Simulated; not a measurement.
Cell and atoms:

```
CELL_PARAMETERS angstrom
6.32088 0.00000 0.00000
0.00000 6.32088 0.00000
0.00000 0.00000 22.32088
ATOMIC_POSITIONS crystal
Mo 0.25000 0.75000 0.36253
Mo 0.25000 0.25000 0.36253
Mo 0.75000 0.75000 0.36253
Mo 0.75000 0.25000 0.36253
Mo 0.50000 0.50000 0.43332
Mo 0.50000 0.00000 0.43332
Mo 0.00000 0.50000 0.43332
Mo 0.00000 0.00000 0.43332
Mo 0.75000 0.25000 0.50215
Mo 0.75000 0.75000 0.50215
Mo 0.25000 0.25000 0.50215
Mo 0.25000 0.75000 0.50215
Mo 0.00000 0.00000 0.57650
Mo 0.00000 0.50000 0.57650
Mo 0.50000 0.00000 0.57650
Mo 0.50000 0.50000 0.57650
Mo 0.25000 0.75000 0.63747
Mo 0.25000 0.25000 0.63747
Mo 0.75000 0.75000 0.63747
Mo 0.75000 0.25000 0.63747
```

Q: Summarise the structure in words.

A: The element is molybdenum. The cell holds 20 atoms. With all contacts inside bonding distance counted, the coordination numbers are Mo 9 to 14 (mean 11.6).

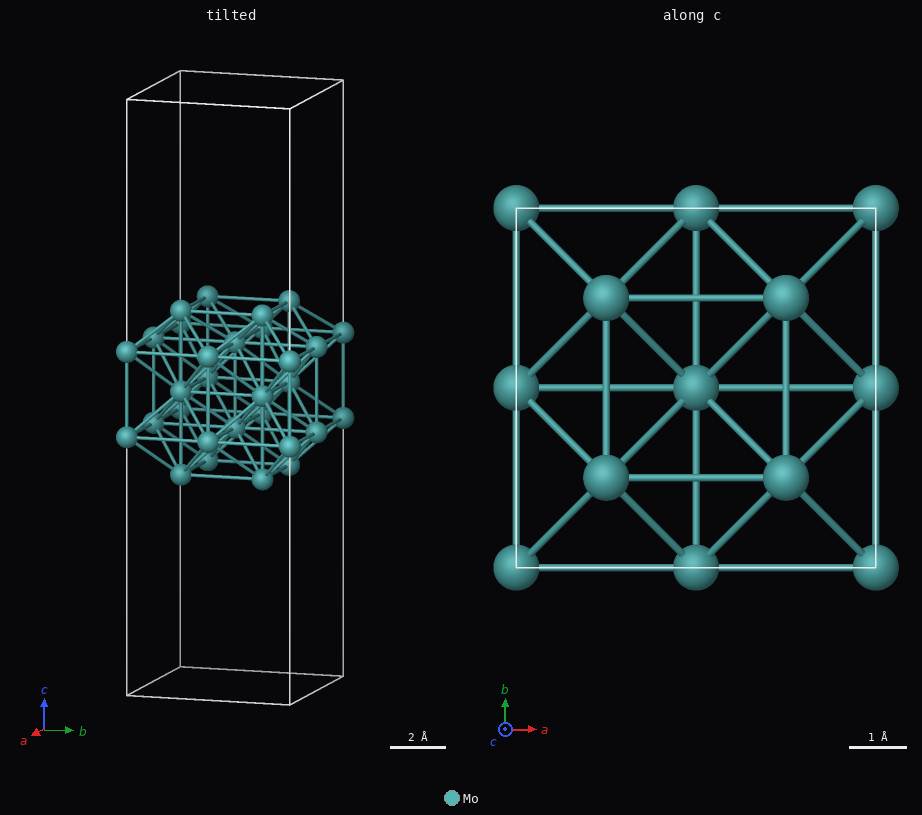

View slightly off an axis and along the c axis, drawn as a ball-and-stick model. The wireframe shows the simulation cell.

Origin of the cell: a structure as deposited in the Crystallography Open Database, from which, or from its relaxed cell, a slab was cut. The atoms were relaxed in a fixed cell with DFT PBE, scalar-relativistic, plane waves, PAW, but for eight held in place.

Some atoms were held in place while the others relaxed, and force components of up to 1.0 eV/Å remain on the held ones.

A run of the PBE relaxation behind this (20 atoms in its input) took 93 s on 4 threads of Arm Neoverse V1, with a peak memory of 2 GiB. Command: `dft run input.yaml --threads 4 --pin off --max-ram 10240MiB --backend cpu --events-out ev --progress --plain --runs-dir out`. The host was shared with other jobs. The program was a development build.
